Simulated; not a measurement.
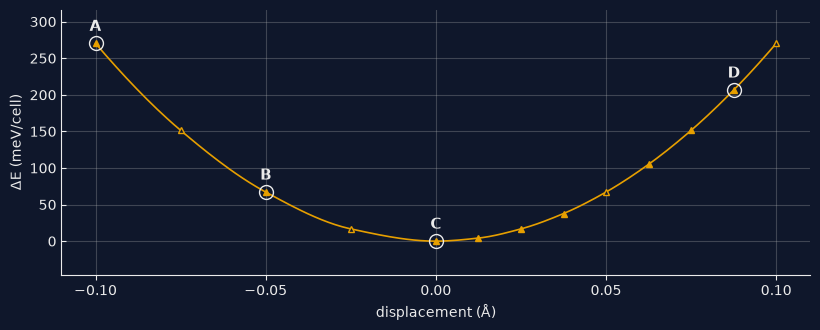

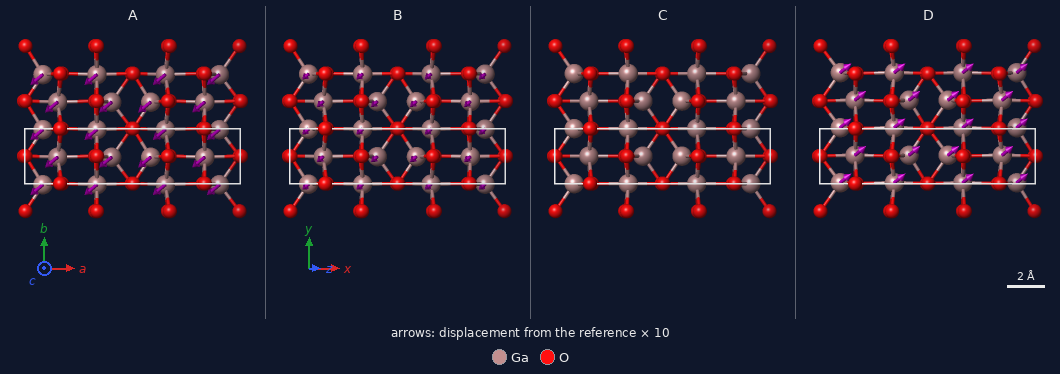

A scan of solid Ga₂O₃ (C2/m): the whole Ga sublattice is shifted rigidly, along Cartesian [1 1 1], all else fixed. The lettered frames are marked on the plot. Hollow markers are points alike by symmetry, not computed again. The picture is a ball-and-stick view of the conventional cell (2 times the calculation's cell), repeated 1 × 2 × 1 with one cell outlined, seen along the c axis. Purple arrows: displacements from the reference. Lengths and directions refer to the drawn axes.

All numbers below come from DFT r2SCAN, scalar-relativistic, plane waves, PAW. Set-up: plane-wave cutoff 500 eV; k-point mesh 8 × 8 × 4; occupations gaussian; smearing width 0.05 eV; no spin polarisation. Energies (free energies at the smearing named) are counted from the relaxed crystal.

Describe the profile.

Of the computed points the lowest is at the displacement 0.00 Å, 0.0 meV/cell. The end points stand at 270.3 meV/cell (−0.10 Å) and 270.3 meV/cell (0.10 Å). A fit over the points gives a curvature at zero of about 54 eV/Å² per cell. The well is symmetric. At the highest point the shortest interatomic distance is 1.75 Å, against 1.83 Å in the reference. The distortion takes the space group from C2/m to P1.

Time and hardware: 9 of the runs behind this (r2SCAN single point; inputs of 10 atoms) took 33 to 58 s of wall time each (median 34 s), on 2 threads of Intel Xeon 6975P-C (Granite Rapids) or Intel Xeon at 2.5 GHz (Skylake/Cascade Lake). Launch command: `dft run input.yaml --threads 2 --pin off --max-ram 5120MiB --backend cpu --events-out ev --progress --plain --runs-dir out`. The hosts were shared with other jobs. The program was a development build.
